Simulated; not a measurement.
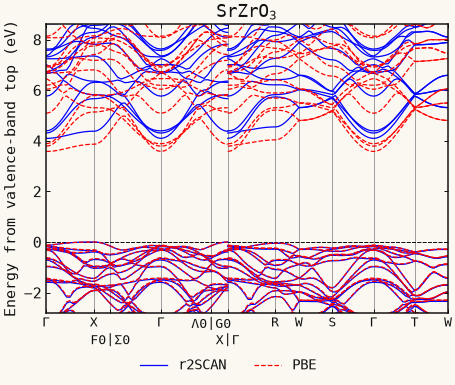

Band structures of SrZrO3, space group Imma, 10 atoms in the cell, by two methods on the same cell. Each is counted from its own valence-band top.

### What changes from one method to the other?

r2SCAN gives a gap of 4.09 eV along the path and PBE gives a gap of 3.58 eV along the path. Over the top 3 filled bands the two differ by 0.01 eV on average.

Settings. r2SCAN: DFT r2SCAN, scalar-relativistic, plane waves, PAW, no spin polarisation, 6×6×6 k mesh, 500 eV cutoff. PBE: DFT PBE, scalar-relativistic, plane waves, PAW, no spin polarisation, 6×6×6 k mesh, 420 eV cutoff.

Of two timed runs behind this (inputs of 10 atoms), the shorter took 2 min of wall time and the longer 2.7 min, on one thread of Intel Xeon 6975P-C (Granite Rapids). The hosts were shared, and the program was a development build.
